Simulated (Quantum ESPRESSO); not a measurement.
**Re: 7 runs along one coordinate**

System: Re (P6₃/mmc, 2 atoms in the cell).
Method: Kohn-Sham DFT of a periodic cell, PBE, SSSP 1.3 efficiency PBE, no spin polarisation (Quantum ESPRESSO 7.5).

The 7 runs differ only in the geometry, by an even scaling of the cell at fixed fractional positions. The structure derives from an entry of the Crystallography Open Database.

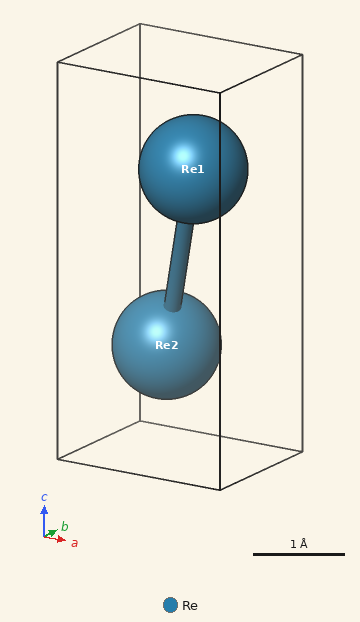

Figure 1. The structure of run 4 (ball-and-stick view of the cell of the calculation, seen slightly off an axis; atoms are numbered from 1 in the order of the input).

**Input of run 4**
```
&CONTROL
  calculation = 'scf'
  prefix = 'pwscf'
  outdir = './tmp'
  pseudo_dir = './pseudo'
  tprnfor = .true.
  tstress = .true.
  disk_io = 'nowf'
/
&SYSTEM
  ibrav = 0
  nat = 2
  ntyp = 1
  ecutwfc = 55
  ecutrho = 440
  nbnd = 22
  occupations = 'smearing'
  smearing = 'fd'
  degauss = 0.00367493
/
&ELECTRONS
  conv_thr = 4d-10
  electron_maxstep = 120
  mixing_beta = 0.5
/
ATOMIC_SPECIES
Re   186.2070 Re_pbe_v1.2.uspp.F.UPF
CELL_PARAMETERS angstrom
   2.7608000000    0.0000000000    0.0000000000
  -1.3804000000    2.3909229348    0.0000000000
   0.0000000000    0.0000000000    4.4582000000
ATOMIC_POSITIONS crystal
Re     0.6666666667    0.3333333333    0.7500000000
Re     0.3333333333    0.6666666667    0.2500000000
K_POINTS automatic
11 11 6 0 0 0
```

Command:
```bash
OMP_NUM_THREADS=1 pw.x -in pw.in > pw.out
```

Run 3 differs from it as follows:
```diff
-   2.7608000000    0.0000000000    0.0000000000
-  -1.3804000000    2.3909229348    0.0000000000
-   0.0000000000    0.0000000000    4.4582000000
+   2.7422705826    0.0000000000    0.0000000000
+  -1.3711352913    2.3748759886    0.0000000000
+   0.0000000000    0.0000000000    4.4282782931
```

**Results, with one run withheld**

```csv
run,volume per atom (Å³),"free energy per atom, from the lowest run given (meV)",pressure (GPa)
1,13.831,109.93,33.19
2,14.125,57.55,23.00
3,14.420,?,?
4,14.714,4.26,5.60
5,15.008,0.00,−1.80
6,15.303,8.61,−8.45
7,15.597,28.85,−14.42
```

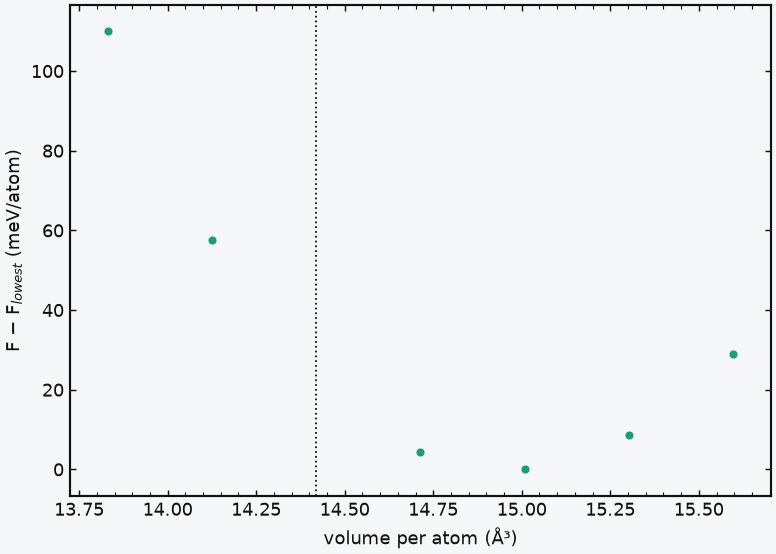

Figure 2. Free energy per atom of the runs given; the dotted line marks run 3.

What should run 3 give?

A cubic polynomial in V^(−2/3) (the Birch–Murnaghan form), fitted to the 6 runs given, misses them by at most 0.02 meV per atom. With x = V^(−2/3) − 0.16633 Å⁻², it reads F = 3.2735 + 4453.2 x + 1.415e+06 x² + 1.7949e+06 x³ (meV per atom). At run 3 it gives 22.86 meV per atom, and the run itself gives 22.91. The slope of the fit gives a pressure −dF/dV of 14.33 GPa there, and the run prints 13.84 GPa. The two needn't agree exactly: the fit is approximate, and the printed stress carries an error of its own. The fit has its minimum at 14.954 Å³ per atom, where V d²F/dV² gives 364 GPa. Cell shape and fractional positions are held, so this is the stiffness under even scaling; the relaxed bulk modulus wasn't computed.

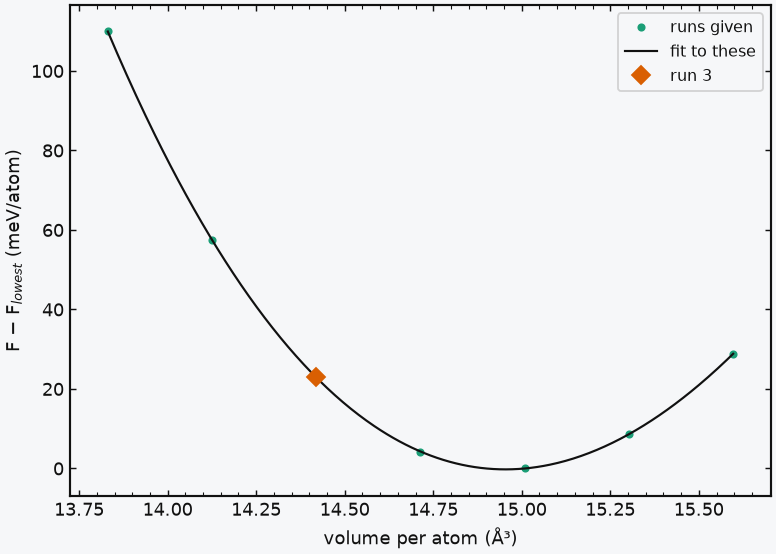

Figure 3. The fit and the withheld run.

**Some lines of the output (run 3)**
```
[...]
     unit-cell volume          =     194.6179 (a.u.)^3
     number of k points=    64  Fermi-Dirac smearing, width (Ry)=  0.0037
     total energy              =    -381.26618600 Ry
     total energy              =    -381.30930503 Ry
     total energy              =    -381.31294295 Ry
     total energy              =    -381.31303862 Ry
     total energy              =    -381.31305480 Ry
     total energy              =    -381.31305557 Ry
     total energy              =    -381.31305558 Ry
     the Fermi energy is    24.9586 ev
!    total energy              =    -381.31305558 Ry
     The total energy is F=E-TS. E is the sum of the following terms:
     Computing stress (Cartesian axis) and pressure
          total   stress  (Ry/bohr**3)                   (kbar)     P=      138.39
```

Notes on the run: negative rho. Spin–orbit coupling is left out, which matters for Re.

Cost: 7 timed runs behind this (PBE single point; inputs of 2 atoms) needed 36 to 40 s of wall time each (median 38 s), on one thread of Intel Xeon Platinum 8259CL (Skylake/Cascade Lake). The hosts were shared with other jobs.
